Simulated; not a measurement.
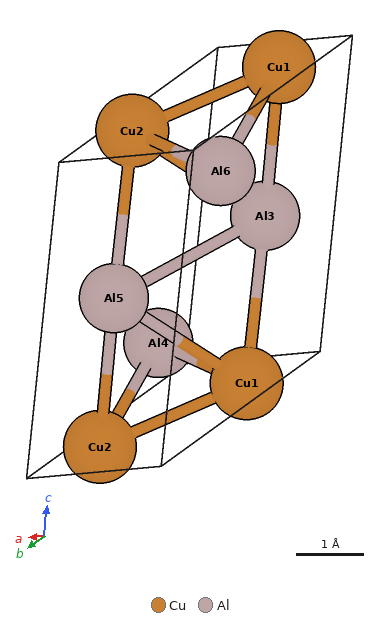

Figure 1. The input geometry of run A (ball-and-stick view of the cell of the calculation, seen at an oblique angle; atoms are numbered from 1 in the order of the input). An atom can appear more than once, as a periodic image.

## Al2Cu: a changed input and its effect

System: Al2Cu (Fmmm, 6 atoms in the cell).
Method of run A: Kohn-Sham DFT of a periodic cell, PBEsol, built-in PAW, no spin polarisation.

The structure derives from an entry of the Crystallography Open Database. Text and figures count atoms from 1; the logs count them from 0 in places.

## Input file, run A
```yaml
crystal:
  lattice:
    - [-3.063835, 3.063835, 2.4385]
    - [3.063835, -3.063835, 2.4385]
    - [3.003165, 3.003165, -2.4385]
  atoms:
    - { symbol: Cu, position: [0.25, 0.25, 0.0] }
    - { symbol: Cu, position: [0.75, 0.75, 0.0] }
    - { symbol: Al, position: [0.3419, 0.1581, 0.5] }
    - { symbol: Al, position: [0.8419, 0.3419, 0.1838] }
    - { symbol: Al, position: [0.6581, 0.8419, 0.5] }
    - { symbol: Al, position: [0.1581, 0.6581, 0.8162] }
hamiltonian:
  xc: pbesol
  pseudopotentials: { kind: paw }
kpoints:
  mp_grid: { grid: [6, 6, 6] }
scf:
  occupations: { method: fermi_dirac, width: 0.05 }
output:
  forces: true
  stress: true
  eigenvalues: true
```

Command:
```bash
dft run input.yaml --threads 2 --pin off --max-ram 5632MiB --backend cpu --events-out ev --progress --plain --runs-dir out
```

Hardware: 2 threads of Arm Neoverse V1, 24 GiB of memory available, shared host.

## Output, shortened to warnings, some set-up lines, iterations and results (run A)
```
Basis set: ecut = 420 eV, 1741 PW (Γ), exchange–correlation on 72×72×72 points (8 copies of the dense FFT grid, shifted against one another)
Symmetry: 8 space group operations
k-points: 46 of 216
Initial density: superposition of atomic densities (neutral atoms: chi_scale 0, normalization atom), corrected by the library's trained network
[...]
SCF iter   1: F=—  HF=-15276.807003 eV  |F-HF|=—  |Δ(HF+E_count)|=         —  Δρ=4.49e-3  dr2=9.78e-3  ethr=1.77e-3  ⟨swp⟩=8.2  Hψ=7205  notcnv=0  defer=2
SCF iter   2: F=—  HF=-15276.803547 eV  |F-HF|=—  |Δ(HF+E_count)|=   3.46e-3  Δρ=1.36e-3  dr2=4.25e-3  ethr=1.96e-5  ⟨swp⟩=2.1  Hψ=2800  notcnv=0  defer=31
SCF iter   3: F=—  HF=-15276.802971 eV  |F-HF|=—  |Δ(HF+E_count)|=   5.76e-4  Δρ=8.75e-4  dr2=1.51e-3  ethr=8.49e-6  ⟨swp⟩=1.1  Hψ=1392  notcnv=0  defer=31
SCF iter   4: F=—  HF=-15276.802650 eV  |F-HF|=—  |Δ(HF+E_count)|=   3.21e-4  Δρ=3.66e-4  dr2=3.02e-4  ethr=3.02e-6  ⟨swp⟩=1.8  Hψ=1665  notcnv=0  defer=31
SCF iter   5: F=—  HF=-15276.802578 eV  |F-HF|=—  |Δ(HF+E_count)|=   7.16e-5  Δρ=8.47e-5  dr2=1.52e-5  ethr=6.04e-7  ⟨swp⟩=2.1  Hψ=1997  notcnv=0  defer=31
SCF iter   6: F=—  HF=-15276.802576 eV  |F-HF|=—  |Δ(HF+E_count)|=   1.92e-6  Δρ=1.31e-5  dr2=3.22e-7  ethr=3.05e-8  ⟨swp⟩=2.1  Hψ=1995  notcnv=0  defer=31
SCF iter   7: F=-15276.802576 eV  HF=-15276.802576 eV  |F-HF|=4.09e-9  |Δ(HF+E_count)|=   5.09e-8  Δρ=4.32e-6  dr2=1.09e-8  ethr=2.00e-10  ⟨swp⟩=7.1  Hψ=6158  notcnv=0
SCF 1 converged in 7 iterations: F = -15276.802576 eV  dr2 = 1.09e-8
SCF converged after 7 iterations
Free energy (F): -15276.802576 eV
Harris-Foulkes:  -15276.802576 eV  (|F-HF|=4.09e-9)
Internal energy: -15276.783877 eV  (E = F + TS)
E sigma→0 (E₀):  -15276.793227 eV
Entropy (-TS):   -0.018699 eV (-3.117 meV/atom)
Fermi energy:    10.134243 eV
--- Per-component energies (eV) ---
  E_band       = -934.574203
  E_kinetic    = 691.284187
  E_local      = -12451.046353  (includes V_loc(G=0)·N_el)
  E_nonlocal   = 813.951531
  E_hartree    = 5629.505408
  E_xc         = -337.373914
  E_vxc        = -349.766265  (∫ρ·V_xc dr)
  E_paw        = -5062.929453  (= ΣΔE_a)
  E_vpaw       = -898.019949  (= ΣTr[D̂ρ^β])
  E_aug_tail   = 0.000507  (compensation charges beyond the density's cutoff)
  E_ewald      = -4560.664750
  E_core_change = 0.488960  (= ΣΔE_core)
  E_smearing   = -0.018699  (= −TS)
  E_closure    = -0.000000  (closes the sum)
  Σ components = -15276.802576   (vs F -15276.802576, Δ=0.00e0)
--- Forces (eV/Å), atoms counted from 1 ---
  atom   1  Cu     0.00000000    -0.00000000     0.00000000
  atom   2  Cu     0.00000000     0.00000000    -0.00000000
  atom   3  Al     0.02072934    -0.02072934     0.00000000
  atom   4  Al    -0.11231323    -0.11231323     0.00000000
  atom   5  Al    -0.02072934     0.02072934     0.00000000
  atom   6  Al     0.11231323     0.11231323    -0.00000000
  max |Σ_I F_I| component: 1.39e-17 eV/Å
--- Stress (GPa, compression-positive) ---
       -4.195709       1.729472      -0.000000
        1.729472      -4.195709       0.000000
        0.000000       0.000000      -2.144112
  P = ⅓ Tr σ = -3.5118 GPa (-35.118 kbar)
```

The input of run B differs as follows (lines with − go, lines with + come):
```diff
-    - [-3.063835, 3.063835, 2.4385]
-    - [3.063835, -3.063835, 2.4385]
-    - [3.003165, 3.003165, -2.4385]
+    - [-3.0486675, 3.0486675, 2.4385]
+    - [3.0486675, -3.0486675, 2.4385]
+    - [3.0183325, 3.0183325, -2.4385]
```

Predict how the results change.

With the same functional and potentials, run B lies 1.2 meV per atom lower. The largest force goes from 0.159 to 0.122 eV/Å. The number of SCF iterations is the same. The plane waves at Γ go from 1741 to 1737.

## Output, shortened to warnings, some set-up lines, iterations and results (run B)
```
Basis set: ecut = 420 eV, 1737 PW (Γ), exchange–correlation on 72×72×72 points (8 copies of the dense FFT grid, shifted against one another)
Symmetry: 8 space group operations
k-points: 46 of 216
Initial density: superposition of atomic densities (neutral atoms: chi_scale 0, normalization atom), corrected by the library's trained network
[...]
SCF iter   1: F=—  HF=-15276.813976 eV  |F-HF|=—  |Δ(HF+E_count)|=         —  Δρ=4.45e-3  dr2=9.51e-3  ethr=1.77e-3  ⟨swp⟩=8.2  Hψ=7171  notcnv=0  defer=2
SCF iter   2: F=—  HF=-15276.810608 eV  |F-HF|=—  |Δ(HF+E_count)|=   3.37e-3  Δρ=1.34e-3  dr2=4.13e-3  ethr=1.90e-5  ⟨swp⟩=2.1  Hψ=2779  notcnv=0  defer=28
SCF iter   3: F=—  HF=-15276.810049 eV  |F-HF|=—  |Δ(HF+E_count)|=   5.59e-4  Δρ=8.66e-4  dr2=1.48e-3  ethr=8.27e-6  ⟨swp⟩=1.1  Hψ=1395  notcnv=0  defer=28
SCF iter   4: F=—  HF=-15276.809711 eV  |F-HF|=—  |Δ(HF+E_count)|=   3.37e-4  Δρ=2.85e-4  dr2=1.94e-4  ethr=2.96e-6  ⟨swp⟩=2.3  Hψ=1959  notcnv=0  defer=28
SCF iter   5: F=—  HF=-15276.809667 eV  |F-HF|=—  |Δ(HF+E_count)|=   4.43e-5  Δρ=5.84e-5  dr2=7.50e-6  ethr=3.89e-7  ⟨swp⟩=2.1  Hψ=2005  notcnv=0  defer=28
SCF iter   6: F=—  HF=-15276.809665 eV  |F-HF|=—  |Δ(HF+E_count)|=   2.13e-6  Δρ=6.01e-6  dr2=7.01e-8  ethr=2.00e-10  ⟨swp⟩=6.2  Hψ=7148  notcnv=0
SCF iter   7: F=-15276.809665 eV  HF=-15276.809665 eV  |F-HF|=4.02e-9  |Δ(HF+E_count)|=   4.37e-9  Δρ=3.76e-6  dr2=8.97e-9  ethr=1.40e-10  ⟨swp⟩=2.1  Hψ=4673  notcnv=0
SCF 1 converged in 7 iterations: F = -15276.809665 eV  dr2 = 8.97e-9
SCF converged after 7 iterations
Free energy (F): -15276.809665 eV
Harris-Foulkes:  -15276.809665 eV  (|F-HF|=4.02e-9)
Internal energy: -15276.790421 eV  (E = F + TS)
E sigma→0 (E₀):  -15276.800043 eV
Entropy (-TS):   -0.019244 eV (-3.207 meV/atom)
Fermi energy:    10.130147 eV
--- Per-component energies (eV) ---
  E_band       = -934.612594
  E_kinetic    = 691.263377
  E_local      = -12450.567436  (includes V_loc(G=0)·N_el)
  E_nonlocal   = 813.951872
  E_hartree    = 5629.253467
  E_xc         = -337.367844
  E_vxc        = -349.758392  (∫ρ·V_xc dr)
  E_paw        = -5062.929339  (= ΣΔE_a)
  E_vpaw       = -898.021061  (= ΣTr[D̂ρ^β])
  E_aug_tail   = 0.000522  (compensation charges beyond the density's cutoff)
  E_ewald      = -4560.883999
  E_core_change = 0.488960  (= ΣΔE_core)
  E_smearing   = -0.019244  (= −TS)
  E_closure    = 0.000000  (closes the sum)
  Σ components = -15276.809665   (vs F -15276.809665, Δ=0.00e0)
--- Forces (eV/Å), atoms counted from 1 ---
  atom   1  Cu    -0.00000000     0.00000000    -0.00000000
  atom   2  Cu     0.00000000     0.00000000     0.00000000
  atom   3  Al     0.04142882    -0.04142882     0.00000000
  atom   4  Al    -0.08645353    -0.08645353     0.00000000
  atom   5  Al    -0.04142882     0.04142882    -0.00000000
  atom   6  Al     0.08645353     0.08645353    -0.00000000
  max |Σ_I F_I| component: 2.78e-17 eV/Å
--- Stress (GPa, compression-positive) ---
       -4.206989       0.864745       0.000000
        0.864745      -4.206989       0.000000
       -0.000000       0.000000      -2.195319
  P = ⅓ Tr σ = -3.5364 GPa (-35.364 kbar)
```

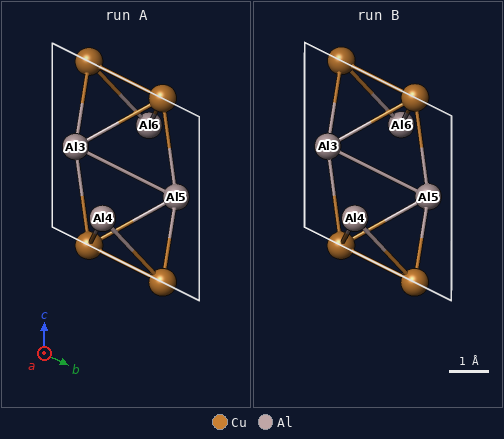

Figure 2. The two input geometries at one scale (ball-and-stick view of the cell of the calculation, along the a axis). The atoms keep their places relative to the cell (all moves are under 0.005 Å). The drawn cell changes at constant volume: a = b 4.972 → 4.953 Å (−0.4 %), c 4.897 → 4.916 Å (+0.4 %), γ 121.3° → 121.0°. Among the contacts that change: Al–Al 2.740 → 2.727 Å, Al–Al 2.686 → 2.699 Å, Al–Cu 2.606 → 2.598 Å, Al–Cu 2.575 → 2.583 Å.

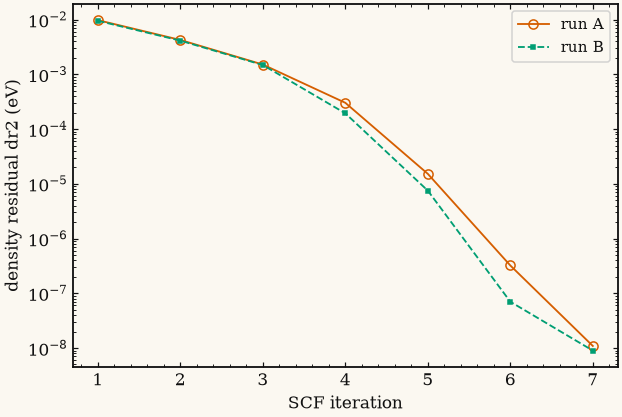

Figure 3. Convergence of the two runs: density residual dr2 against the SCF iteration. Run A takes 7 iterations in all, and run B takes 7.

## The two runs side by side

| quantity | run A | run B |
| --- | --- | --- |
| outcome | converged | converged |
| free energy per atom (eV) | −2546.1338 | −2546.1349 |
| energy per atom, smearing taken to zero (eV) | −2546.1322 | −2546.1333 |
| gap on the mesh (eV) | 0.00 | 0.00 |
| pressure (GPa) | −3.51 | −3.54 |
| largest force (eV/Å) | 0.159 | 0.122 |
| SCF iterations | 7 | 7 |
| irreducible k-points | 46 | 46 |
| plane waves at Γ | 1741 | 1737 |
| wall time (shared host) | 4.5 s | 5.1 s |
